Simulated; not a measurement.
## HgS: geometry relaxation (part 1 of 3)

- system: HgS (slab, 12 atoms in the cell)
- method: DFT PBEsol, scalar-relativistic, plane waves, PAW, no spin polarisation

The structure derives from an entry of the Crystallography Open Database. The input holds or restrains some coordinates. It belongs to a series of runs on one base structure; here: clean surface, atoms relaxed. Figures and captions count atoms from 1; the log counts them from 0 in places.

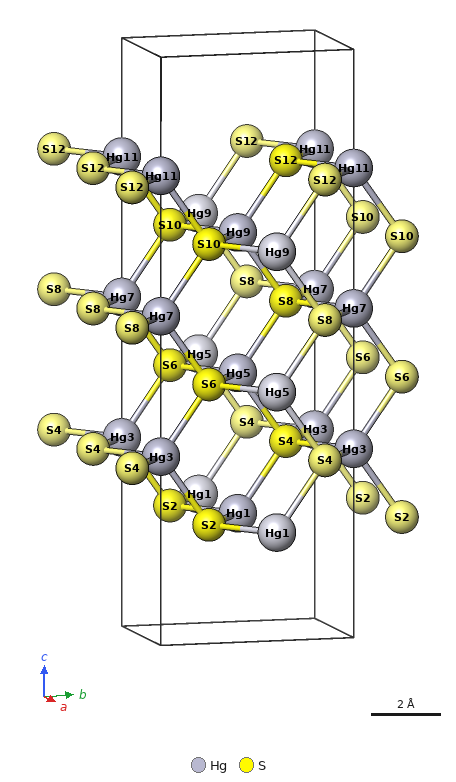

The input geometry (ball-and-stick view of the cell of the calculation, with the vacuum cut short, seen slightly off an axis; neighbours outside the cell are drawn fainter; atoms are numbered from 1 in the order of the input). An atom can appear more than once, as a periodic image. Near neighbours in the periodic cell (some may lie outside the picture): Hg has 3 S at 2.54 Å; S has 3 Hg at 2.54 Å; Hg has 4 S at 2.54 Å; S has 4 Hg at 2.54 Å.

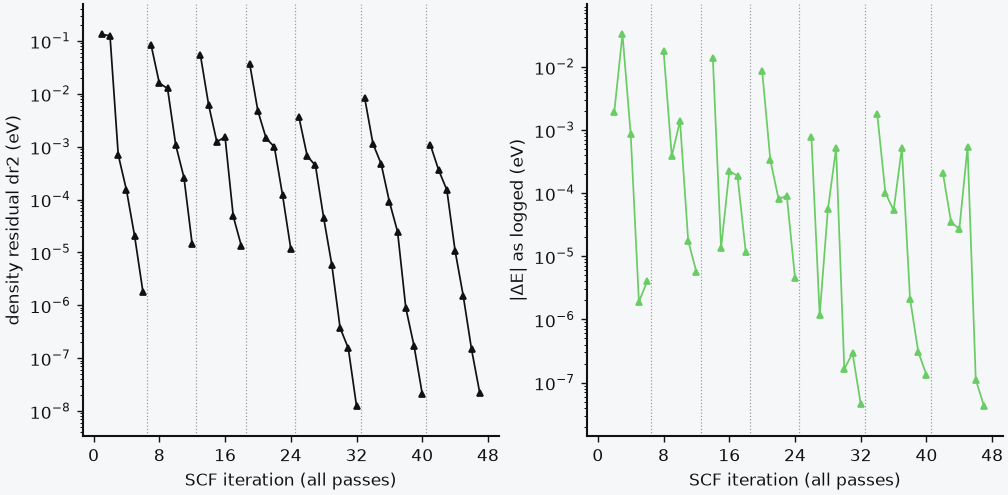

Convergence of the self-consistent field: density residual dr2 and size of the energy change against the SCF iteration. The dotted lines part the SCF passes of the relaxation: geometry steps, rejected trials and re-solves on a re-selected basis. The 7 passes take 6 to 8 iterations each, 47 in all.

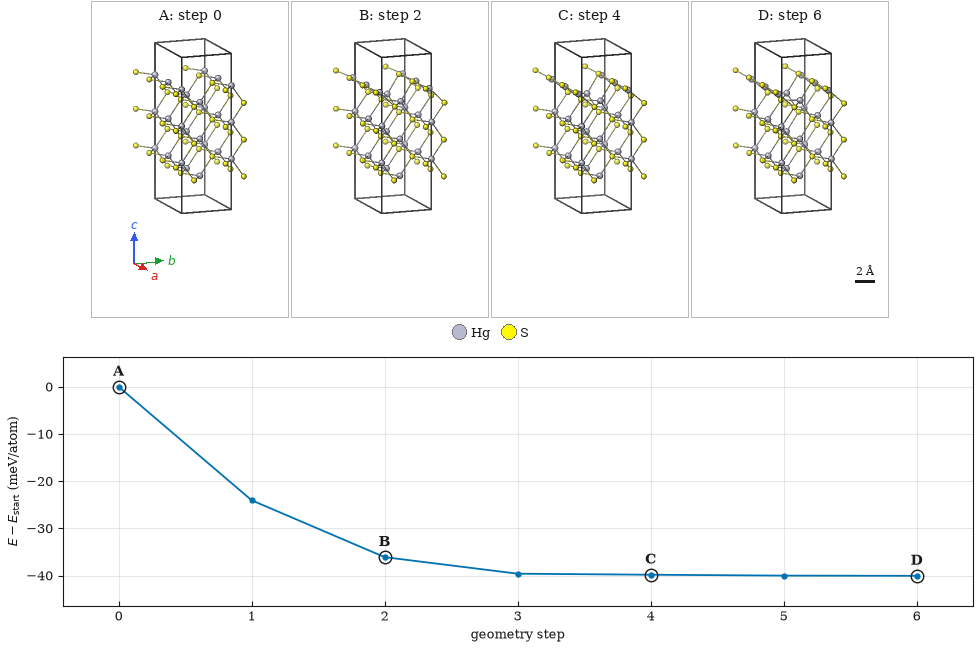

Frames of the restrained relaxation (ball-and-stick view of the 2 × 1 repeat of the cell, with the vacuum cut short, with bonded neighbours outside it, seen slightly off an axis) above the curves, on which the letters mark them (the first geometry is step 0 here and step 1 in the log).

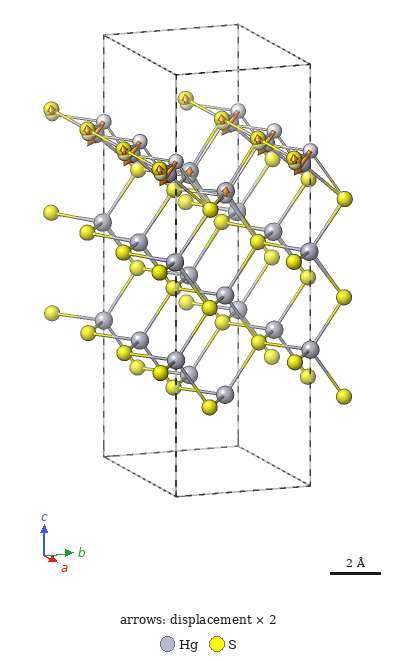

Start (faint) and end (solid) with the displacements as orange arrows, magnified 2 times (ball-and-stick view of the 2 × 1 repeat of the cell, with the vacuum cut short, with bonded neighbours outside it, seen slightly off an axis). The atom that moves furthest is Hg11 (0.61 Å). Largest moves by element: Hg 0.61 Å, S 0.21 Å. The lattice vectors keep their values. Among the contacts that change: S8–Hg9 2.537 → 2.623 Å, Hg11–S12 2.537 → 2.464 Å, S10–Hg11 2.537 → 2.476 Å, Hg7–S10 2.537 → 2.590 Å. Among the angles that change: Hg9–S12–Hg11 109.5° → 91.3°, Hg7–S10–Hg11 109.5° → 94.6°, S10–Hg11–S12 109.5° → 122.3°. The energy falls by 40.1 meV per atom in 6 geometry steps. Largest force component left free by the constraints: 1.1 eV/Å at the start, 0.012 eV/Å at the end. (Atoms are counted from 1 in the order of the input.)

These pictures come from the run below.

The input:
```yaml
crystal:
  lattice:
    - [4.14223152, 0.0, 0.0]
    - [0.0, 5.858, 0.0]
    - [0.0, 0.0, 30.3555787433]
  atoms:
    - { symbol: Hg, position: [0.5, 0.5, 0.3294287381] }
    - { symbol: S, position: [0.0, 0.25, 0.3294287381] }
    - { symbol: Hg, position: [0.0, 0.0, 0.3976572466] }
    - { symbol: S, position: [0.5, 0.75, 0.3976572466] }
    - { symbol: Hg, position: [0.5, 0.5, 0.4658857458] }
    - { symbol: S, position: [0.0, 0.25, 0.4658857458] }
    - { symbol: Hg, position: [0.0, 0.0, 0.5341142542] }
    - { symbol: S, position: [0.5, 0.75, 0.5341142542] }
    - { symbol: Hg, position: [0.5, 0.5, 0.6023427534] }
    - { symbol: S, position: [0.0, 0.25, 0.6023427534] }
    - { symbol: Hg, position: [0.0, 0.0, 0.6705712619] }
    - { symbol: S, position: [0.5, 0.75, 0.6705712619] }
basis:
  ecutwfc: 420.0
  fft_grid_basis: typed
kpoints:
  mp_grid: { grid: [6, 5, 1] }
hamiltonian:
  xc: pbesol
scf:
  occupations: { method: gaussian, width: 0.05 }
output:
  forces: true
  eigenvalues: true
efield:
  axis: 3
  dipole_correction: true
  ramp_width: 0.04
relax:
  adjacent_minimum: "off"
  f_tol: 0.04
  max_steps: 40
  constraints: [{ sites: [0, 1, 2, 3, 4, 5] }]
```

Command:
```bash
dft run input.yaml --threads 2 --pin off --max-ram 4423MiB --backend cpu --events-out ev --progress --plain --runs-dir out
```

Log:
```
Engine: dft, aarch64-unknown-linux-gnu
Pseudopotentials: kind: paw
Pseudopotential: Hg, paw, valence charge 20, recommended cutoff 420 eV (normal), Hg.paw
Pseudopotential: S, paw, valence charge 6, recommended cutoff 420 eV (normal), S.paw
Functional definition: PBEsol
  exchange = pbesol_x
  correlation = pbesol_c
Crystal: 12 atoms, lattice volume = 736.584 Å³
Basis set: ecut = 420 eV, 14291 PW (Γ), exchange–correlation on 60×80×432 points (8 copies of the dense FFT grid, shifted against one another)
Bands: 94, of which v1, the nominal top of the filled ones, is band 78 counted from 1 (77 counted from 0)
Symmetry: 2 space group operations
k-points: 12 of 30 (time reversal used)
Non-local potential: Hg, projectors of the file, l = 0: 3, l = 1: 2, l = 2: 2, l = 3: 1
Non-local potential: S, projectors of the file, l = 0: 2, l = 1: 2, l = 2: 2
PAW form: soft (Blöchl's): semilocal exchange-correlation on the pseudo side does not see the compensation charge
PAW frozen core: Hg, regenerated for the run's functional, and the local potential with it (the file was generated under x = pbe(κ = 0.804, μ = 0.2195149727645171), c = pbe(β = 0.06672455060314922))
PAW frozen core: S, regenerated for the run's functional, and the local potential with it (the file was generated under x = pbe(κ = 0.804, μ = 0.2195149727645171), c = pbe(β = 0.06672455060314922))
PAW one-centre angular grid: Hg, 590 points (default); XC on 64 Gauss nodes
PAW one-centre angular grid: S, 110 points (default); XC on 64 Gauss nodes
Initial density: superposition of atomic densities (neutral atoms: chi_scale 0, normalization atom), corrected by the library's trained network
Initial wavefunctions: pseudopotential atomic-orbital guess
Functional: x = pbesol(κ = 0.804, μ = 0.12345679012345678), c = pbesol(β = 0.046)
SCF iter   1: F=—  HF=-87317.963689 eV  |F-HF|=—  |Δ(HF+E_count)|=         —  Δρ=3.00e-3  dr2=1.34e-1  ethr=1.77e-3  p=0.000 e·Å  D=1.64e-13 V/Å  ΔV_dip=-0.00 eV  dr2_dipole=2.49e-9  V_vac-E_F(+/−)=5.07/5.07 eV  ⟨swp⟩=8.2  Hψ=5064  notcnv=0  defer=49
efield: sawtooth ramp at fractional position 0.9800 (placed from the atoms, in the widest stretch of the axis that holds none; the zero of the levels goes with the place), width 0.0400; the density the first Hamiltonian is built on has a dipole p = 0.000 e·Å; the dipole correction subtracts the counter field D = 1.64e-13 V/Å, which shifts the + side's vacuum level by -0.00 eV against the − side's; the planar-averaged density in the ramp window peaks in size at 5.3e-6 e/Å³
preconditioner: auto → LDOS  [insulator: Δε(μ)=0.116 eV  Ē_g=9.931 eV  σ=0.050 eV  W_gap=0.90  n_scr=120 (ndim 8)  ℏωp=14.2 eV  f_vac=0.571  D(μ)=0.39/eV (n_scr^D=2)  ε∞_Penn≈3.1  β→1.0]
SCF iter   2: F=—  HF=-87317.965623 eV  |F-HF|=—  |Δ(HF+E_count)|=   1.93e-3  Δρ=2.72e-3  dr2=1.24e-1  ethr=8.61e-5  p=0.000 e·Å  D=2.15e-5 V/Å  ΔV_dip=-0.00 eV  dr2_dipole=3.33e-8  V_vac-E_F(+/−)=5.33/5.33 eV  ⟨swp⟩=3.0  Hψ=2082  notcnv=0  defer=115
preconditioner: auto → Resta (q_TF=auto, 2.106 Å⁻¹)  ε∞=3.0  [insulator: Δε(μ)=0.221 eV  Ē_g=9.971 eV  σ=0.050 eV  W_gap=1.00  n_scr=120 (ndim 8)  ℏωp=14.2 eV  f_vac=0.570  D(μ)=0.01/eV (n_scr^D=0)  ε∞_Penn≈3.0  vacuum switching on, ρ_ref=7.2e-3 e/Å³  β→0.5]
SCF iter   3: F=—  HF=-87317.932700 eV  |F-HF|=—  |Δ(HF+E_count)|=   3.29e-2  Δρ=3.64e-4  dr2=6.98e-4  ethr=7.94e-5  p=0.000 e·Å  D=1.14e-6 V/Å  ΔV_dip=-0.00 eV  dr2_dipole=1.68e-9  V_vac-E_F(+/−)=5.19/5.19 eV  ⟨swp⟩=2.0  Hψ=1734  notcnv=0  defer=115
SCF iter   4: F=—  HF=-87317.933557 eV  |F-HF|=—  |Δ(HF+E_count)|=   8.57e-4  Δρ=9.13e-5  dr2=1.51e-4  ethr=4.47e-7  p=0.000 e·Å  D=1.21e-5 V/Å  ΔV_dip=-0.00 eV  dr2_dipole=3.54e-8  V_vac-E_F(+/−)=5.18/5.18 eV  ⟨swp⟩=2.0  Hψ=1717  notcnv=0  defer=115
iter 5 did not close the SCF: its close was put off for the readings that it lacked (scf_convergence_deferred on its scf_iter line)
SCF iter   5: F=-87317.933549 eV  HF=-87317.933556 eV  |F-HF|=6.38e-6  |Δ(HF+E_count)|=   1.90e-6  Δρ=3.40e-5  dr2=2.01e-5  ethr=9.70e-8  p=-0.000 e·Å  D=-1.17e-5 V/Å  ΔV_dip=0.00 eV  dr2_dipole=5.12e-8  V_vac-E_F(+/−)=5.18/5.18 eV  ⟨swp⟩=2.0  Hψ=1210  notcnv=0  defer=115
SCF iter   6: F=-87317.933561 eV  HF=-87317.933560 eV  |F-HF|=1.04e-6  |Δ(HF+E_count)|=   4.00e-6  Δρ=1.23e-5  dr2=1.81e-6  ethr=1.29e-8  p=0.000 e·Å  D=2.00e-5 V/Å  ΔV_dip=-0.00 eV  dr2_dipole=1.36e-7  V_vac-E_F(+/−)=5.17/5.17 eV  ⟨swp⟩=15.8  Hψ=5414  notcnv=0
SCF 1 converged in 6 iterations: F = -87317.933561 eV  dr2 = 1.81e-6
  greatest PAW one-centre occupation: 1.000 electrons in one spin orbital (limit 2), on the Hg atom at site 8 (counted from 0), in its partial waves of l = 0
relax step   1: F+E_penalty+E_count = -87317.93356057 eV  Δ(F+E_penalty+E_count) = +0.000e0 eV  max|allowed force component| = 1.060e0 eV/Å  Δτ_max = 0.0000 Å  (6 SCF iters, dr2 threshold 4.00e-5 eV, accepted)
Initial density: handed on by an earlier stage of this run
Initial wavefunctions: those handed on with the density
iter 1 solved again at ethr=5.66e-5 eV; its pass at ethr=3.10e-3 eV (dr2=8.83e-2 eV) is discarded
SCF iter   1: F=—  HF=-87318.241989 eV  |F-HF|=—  |Δ(HF+E_count)|=         —  Δρ=3.14e-3  dr2=8.35e-2  ethr=5.66e-5  p=0.000 e·Å  D=2.13e-5 V/Å  ΔV_dip=-0.00 eV  dr2_dipole=1.05e-3  V_vac-E_F(+/−)=5.13/5.13 eV  ⟨swp⟩=2.0  Hψ=3938  notcnv=0  defer=115
efield: sawtooth ramp at fractional position 0.9800 (handed on by an earlier solve), width 0.0400; the density the first Hamiltonian is built on has a dipole p = 0.000 e·Å; the dipole correction subtracts the counter field D = 2.13e-5 V/Å, which shifts the + side's vacuum level by -0.00 eV against the − side's; the planar-averaged density in the ramp window peaks in size at 6.4e-6 e/Å³
preconditioner: auto → Resta (q_TF=auto, 2.106 Å⁻¹)  ε∞=3.0  [insulator: Δε(μ)=0.225 eV  Ē_g=9.976 eV  σ=0.050 eV  W_gap=1.00  n_scr=120 (ndim 8)  ℏωp=14.2 eV  f_vac=0.572  D(μ)=0.01/eV (n_scr^D=0)  ε∞_Penn≈3.0  vacuum switching on, ρ_ref=7.2e-3 e/Å³]
SCF iter   2: F=—  HF=-87318.223936 eV  |F-HF|=—  |Δ(HF+E_count)|=   1.81e-2  Δρ=1.56e-3  dr2=1.59e-2  ethr=5.35e-5  p=0.014 e·Å  D=3.45e-3 V/Å  ΔV_dip=-0.10 eV  dr2_dipole=4.15e-3  V_vac-E_F(+/−)=5.09/5.20 eV  ⟨swp⟩=2.2  Hψ=1684  notcnv=0  defer=115
SCF iter   3: F=—  HF=-87318.223551 eV  |F-HF|=—  |Δ(HF+E_count)|=   3.84e-4  Δρ=7.67e-4  dr2=1.26e-2  ethr=1.02e-5  p=-0.021 e·Å  D=-5.22e-3 V/Å  ΔV_dip=0.16 eV  dr2_dipole=5.20e-3  V_vac-E_F(+/−)=5.26/5.10 eV  ⟨swp⟩=2.0  Hψ=1731  notcnv=0  defer=115
SCF iter   4: F=—  HF=-87318.222153 eV  |F-HF|=—  |Δ(HF+E_count)|=   1.40e-3  Δρ=3.17e-4  dr2=1.07e-3  ethr=8.07e-6  p=-0.001 e·Å  D=-3.25e-4 V/Å  ΔV_dip=0.01 eV  dr2_dipole=3.18e-4  V_vac-E_F(+/−)=5.19/5.18 eV  ⟨swp⟩=1.9  Hψ=1209  notcnv=0  defer=115
SCF iter   5: F=—  HF=-87318.222171 eV  |F-HF|=—  |Δ(HF+E_count)|=   1.76e-5  Δρ=1.02e-4  dr2=2.60e-4  ethr=6.85e-7  p=-0.007 e·Å  D=-1.63e-3 V/Å  ΔV_dip=0.05 eV  dr2_dipole=5.18e-7  V_vac-E_F(+/−)=5.21/5.16 eV  ⟨swp⟩=2.0  Hψ=1228  notcnv=0  defer=115
SCF iter   6: F=-87318.222175 eV  HF=-87318.222165 eV  |F-HF|=9.45e-6  |Δ(HF+E_count)|=   5.61e-6  Δρ=4.66e-5  dr2=1.42e-5  ethr=4.50e-8  p=-0.007 e·Å  D=-1.79e-3 V/Å  ΔV_dip=0.05 eV  dr2_dipole=1.08e-6  V_vac-E_F(+/−)=5.22/5.16 eV  ⟨swp⟩=14.6  Hψ=5793  notcnv=0
SCF 2 converged in 6 iterations: F = -87318.222175 eV  dr2 = 1.42e-5
  greatest PAW one-centre occupation: 1.000 electrons in one spin orbital (limit 2), on the Hg atom at site 2 (counted from 0), in its partial waves of l = 0
relax step   2: F+E_penalty+E_count = -87318.22217457 eV  Δ(F+E_penalty+E_count) = -2.886e-1 eV  max|allowed force component| = 6.280e-1 eV/Å  Δτ_max = 0.1948 Å  (6 SCF iters, dr2 threshold 7.02e-5 eV, accepted)
```

The PBEsol relaxation behind this (12 atoms in its input) needed 5.8 min (wall time) on 2 threads of Arm Neoverse V1, with a peak memory of 1.4 GiB. The host was shared, and the program was a development build.
